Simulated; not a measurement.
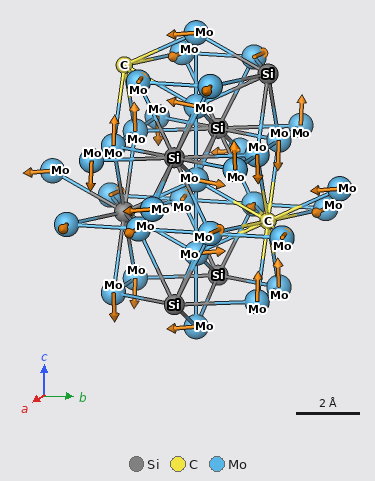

This is a relaxation of crystalline Si3Mo12C (set up in Fm-3). The starting structure is drawn; orange arrows show the displacements, magnified 20 times.

A ball-and-stick model of the atoms within 5.0 Å of the atom that moves most (axes of the conventional cell (4 times the calculation's cell)), seen slightly off an axis. Lengths and directions refer to the drawn axes.

Case: 1 of 4 Si sites taken by C, cell and atoms relaxed.

Method: DFT PBEsol, scalar-relativistic, plane waves, PAW.

Input
```yaml
crystal:
  lattice:
    - [-4.8137866984, 4.8137866984, 0.0]
    - [0.0, 4.8137866984, -4.8137866984]
    - [-4.8137866984, 0.0, -4.8137866984]
  atoms:
    - { symbol: Si, position: [0.75, 0.75, 0.75] }
    - { symbol: C, position: [0.25, 0.25, 0.25] }
    - { symbol: Si, position: [0.0, 0.0, 0.0] }
    - { symbol: Si, position: [0.5, 0.5, 0.5] }
    - { symbol: Mo, position: [0.875, 0.625, 0.125] }
    - { symbol: Mo, position: [0.375, 0.125, 0.625] }
    - { symbol: Mo, position: [0.625, 0.875, 0.375] }
    - { symbol: Mo, position: [0.125, 0.375, 0.875] }
    - { symbol: Mo, position: [0.125, 0.625, 0.375] }
    - { symbol: Mo, position: [0.625, 0.125, 0.875] }
    - { symbol: Mo, position: [0.375, 0.875, 0.125] }
    - { symbol: Mo, position: [0.875, 0.375, 0.625] }
    - { symbol: Mo, position: [0.375, 0.625, 0.875] }
    - { symbol: Mo, position: [0.875, 0.125, 0.375] }
    - { symbol: Mo, position: [0.125, 0.875, 0.625] }
    - { symbol: Mo, position: [0.625, 0.375, 0.125] }
basis:
  ecutwfc: 420
kpoints:
  mp_grid: { grid: [8, 8, 8] }
hamiltonian:
  xc: pbesol
scf:
  occupations: { method: gaussian, width: 0.1 }
output:
  forces: true
  stress: true
  eigenvalues: true
  write_density: true
  write_potential: true
  elf: true
  volumetric_format: npy
relax:
  adjacent_minimum: "off"
  f_tol: 0.015
  max_steps: 60
  cell: { stress_tol: 0.15 }
```

Run as
```bash
dft run input.yaml --threads 2 --pin off --max-ram 5120MiB --backend cpu --events-out ev --progress --plain --runs-dir out
```

Q: Which element moves most?

A: Molybdenum: up to 0.051 Å, against 0.000 Å for silicon.

Q: What did the optimiser do to the structure, and how much energy did it gain?

A: The energy falls by 0.259 eV per cell of the calculation in 3 accepted moves (5 points after the start). The largest force component goes from 0.8 to 0.0042 eV/Å. Pressure: 0.63 GPa at the start and −0.03 GPa at the end. The line search rejected the trial step at point 1 of the run, counted from 0. At 1 point the geometry stayed and the basis and grid were re-selected for the new cell (energy shift of 0.1 meV per cell of the calculation at most each time). The largest moves relative to the cell, 0.051 Å, are those of 12 atoms (Mo5, Mo6, Mo7, Mo8 and others). Mo16 goes roughly along +b. Si and C stay in place. The volume changes by +0.1 %, with a = b = c 9.628 → 9.630 Å (0.0 %). Among the contacts that change: Mo10–Mo14 2.948 → 3.011 Å, Mo10–Mo13 2.948 → 2.887 Å, C2–Mo10 2.691 → 2.643 Å, Si1–Mo10 2.691 → 2.734 Å. Among the angles between lasting bonds that change: Si1–Mo14–Mo16 116.6° → 113.6°, C2–Mo14–Mo16 116.6° → 119.3°, Mo15–Mo14–Mo16 180.0° → 177.6°. The space group stays Fm-3 (No. 202). The run took 4.4 min on 2 threads of Arm Neoverse V1, on a shared host, peak memory 1.1 GiB.
